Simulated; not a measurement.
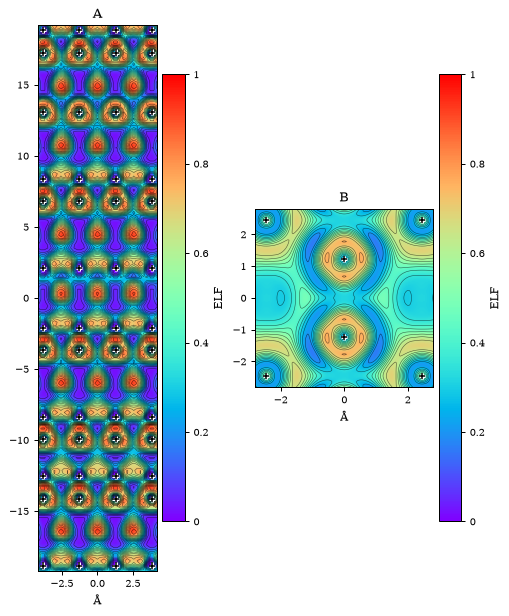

The ELF of 2 systems, each on a plane through atoms (crosses mark nuclei in the plane).

Level of theory: DFT PBE, scalar-relativistic, plane waves, PAW.

System 1: SiMo3, the (100) plane of the conventional cell. Space group Pm-3n; computed without spin polarisation.

```
CELL_PARAMETERS angstrom
4.90645 0.00000 0.00000
0.00000 4.90645 0.00000
0.00000 0.00000 4.90645
ATOMIC_POSITIONS crystal
Si 0.00000 0.00000 0.00000
Si 0.50000 0.50000 0.50000
Mo 0.25000 0.00000 0.50000
Mo 0.50000 0.75000 0.00000
Mo 0.75000 0.00000 0.50000
Mo 0.50000 0.25000 0.00000
Mo 0.00000 0.50000 0.75000
Mo 0.00000 0.50000 0.25000
```

System 2: BN, the (100) plane of the conventional cell. Space group R3m; a cell that goes back to a database of computed crystals (as listed there, or changed since), not necessarily the ambient phase; not relaxed (largest force 1.7 eV/Å).

> Which map belongs to which system?

Panel A is system 2, BN: the plane holds B and N. B–N (1.57 Å): the ELF peaks at about 0.95 between the atoms; a polar covalent bond. Panel B is system 1, SiMo3: the plane holds Si and Mo. Mo–Mo (2.45 Å): the ELF is about 0.30 at the midpoint.

Wall time of the runs: PBE single point (12 atoms), 5.5 s on 2 threads of Intel Xeon Platinum 8488C (Sapphire Rapids); PBE cell relaxation (8 atoms), 84 s on 2 threads of AMD EPYC (Zen 3). The times give a sense of scale, and aren't a controlled comparison. The hosts were shared, and the program was a development build.
